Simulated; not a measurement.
System: AlN, space group P6_3mc (No. 186).

The given structure:
```yaml
crystal:
  lattice:
    - [-3.13024, 0.00000, 0.00000]
    - [-1.56512, -2.71087, 0.00000]
    - [0.00000, 0.00000, 10.03596]
  atoms:
    - { symbol: Al, position: [0.33333, 0.33333, 0.65461] }
    - { symbol: Al, position: [0.33333, 0.33333, 0.15461] }
    - { symbol: Al, position: [0.66667, 0.66667, 0.90461] }
    - { symbol: Al, position: [0.66667, 0.66667, 0.40461] }
    - { symbol: N, position: [0.33333, 0.33333, 0.84539] }
    - { symbol: N, position: [0.33333, 0.33333, 0.34539] }
    - { symbol: N, position: [0.66667, 0.66667, 0.09539] }
    - { symbol: N, position: [0.66667, 0.66667, 0.59539] }
```

Method: rigid opening of a crystal across a plane by lengthening cell vector c along the normal, one cut a cell, unrelaxed, by plane-wave density functional theory with PAW datasets, free energies less that of the undisturbed cell; scalar-relativistic. Level: PBE, no spin polarisation.

- wave cutoff: 420 eV
- k mesh: 8×8×3
- occupations: Gaussian
- smearing width: 0.05 eV
- k shift: (0, 0, 0) (mesh steps)
- start: relaxed
- height of the cut: 0 (fraction of cell vector c)

What does the calculation give for the separation energy, traction and gap on the k mesh against opening? The opening takes the values −0.30, −0.15, 0.00, 0.25, 0.50, 0.75, 1.00, 1.50, 2.00, 3.00, 4.50, 6.00 Å.

The energy levels off at about 7300 mJ/m², the work of separating the two rigid halves, or 3650 mJ/m² for each new face on average. The energy rises on both sides of the starting structure, which is therefore the lowest of these points. The separation energy is 1824.2 mJ/m² at opening −0.30 Å and 7297.9 mJ/m² at 6.00 Å; the lowest computed point is at opening 0.00 Å (0.0 mJ/m²), in a single well. The traction goes from −155 GPa at opening −0.30 Å to 0 GPa at 6.00 Å, not monotonically, with a high of 44 GPa at 0.50 Å.

```tsv
opening (Å)	separation energy (mJ/m²)	traction (GPa)	gap on the k mesh (eV)
-0.30	1824.2	-155	4.219
-0.15	350.5	-53	4.138
0.00	0.0	0	4.034
0.25	534.4	36	3.590
0.50	1562.8	44	2.665
0.75	2660.8	43	1.754
1.00	3678.3	38	0.954
1.50	5307.3	27	0.000
2.00	6343.5	15	0.000
3.00	7097.0	3	0.000
4.50	7254.7	0	0.000
6.00	7297.9	0	0.000
```

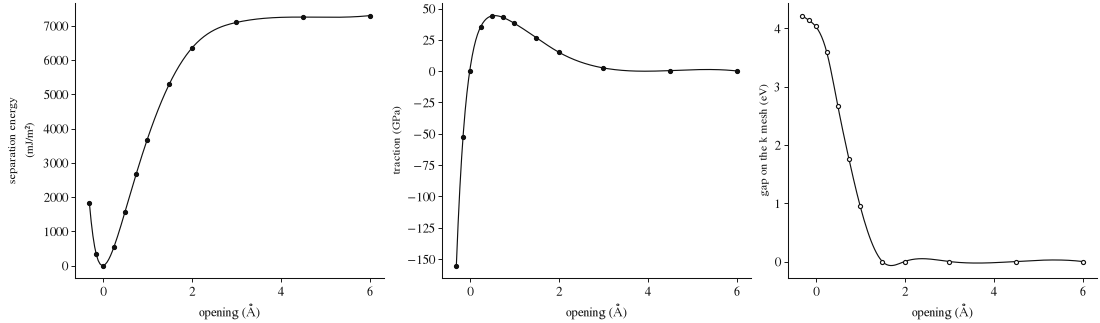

Note: gap closes along the scan on a mesh chosen for the insulator; odd k mesh can miss points on the zone edge.

Cost: 12 of the runs behind this (PBE single point; inputs of 8 atoms) took 0.93 to 4.3 s of wall time each (median 1.3 s), on 2 threads of Intel Xeon Platinum 8581C (Emerald Rapids). Launch command: `dft run input.yaml --threads 2 --pin off --max-ram 5120MiB --backend cpu --events-out ev --progress --plain --runs-dir out`. The hosts were shared with other jobs. The program was a development build.
